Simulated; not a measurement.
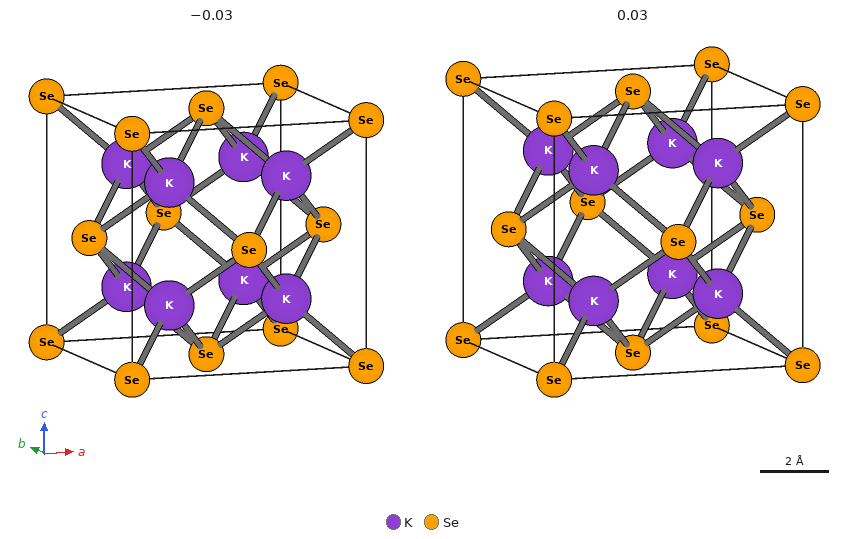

Solid K2Se (set up in Fm-3m), under equal strain along all axes (cell held, atoms fixed by symmetry), with energies (extrapolated to zero smearing) counted from the relaxed crystal, which is the row at zero. The picture shows the first and the last member. Style: ball-and-stick. Shown: the conventional cell (2 times the calculation's cell), slightly off an axis. Lengths and directions refer to the drawn axes.

Computed with an electronic-structure code: DFT PBEsol, scalar-relativistic, plane waves, PAW. Set-up: plane-wave cutoff 420 eV; k-point mesh 6 × 6 × 4; occupations gaussian; smearing width 0.02 eV; no spin polarisation.

| strain | energy (meV/atom) | a (Å) | band gap (eV) |
| --- | --- | --- | --- |
| −0.03 | 18.18 | 7.381 | 2.30 |
| −0.02 | 7.84 | 7.457 | 2.24 |
| −0.01 | 1.93 | 7.534 | 2.17 |
| 0.0 | 0.00 | 7.610 | 2.11 |
| 0.01 | ? | ? | ? |
| 0.02 | 6.59 | 7.762 | 1.99 |
| 0.03 | 14.43 | 7.838 | 1.93 |

**Fill in the missing row.**

A parabola through three neighbouring rows (0.0, 0.02, 0.03) gives, with Lagrange weights, (0.3333)(0.00) + (1.0000)(6.59) + (−0.3333)(14.43) = 1.78 meV/atom. The calculation gives 1.67 meV/atom (a = 7.686 Å). The estimate is 0.11 meV/atom too high. For the gap a parabola through the rows 0.0, 0.02, 0.03 gives 2.05 eV, and the calculation 2.05 eV (semilocal gaps, lower than measured ones as a rule). From the first member to the last: K–Se 3.196 → 3.394 Å.

The whole series:

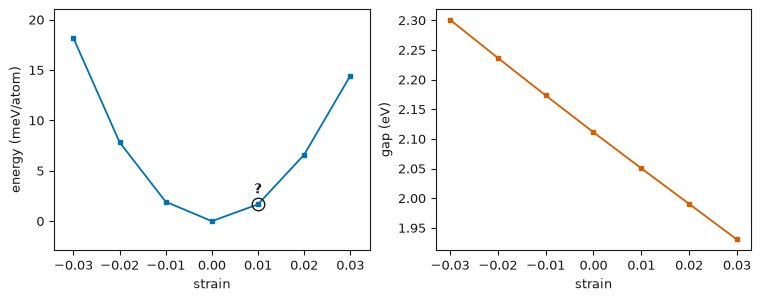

Cost: 7 of the runs behind this (PBEsol single point; inputs of 6 atoms) took 15 to 20 s of wall time each (median 16 s), on one thread (processor not recorded). Launch command: `dft run input.yaml --threads 1 --pin off --max-ram 1331MiB --backend cpu --events-out ev --progress --plain --runs-dir out`. The program was a development build.
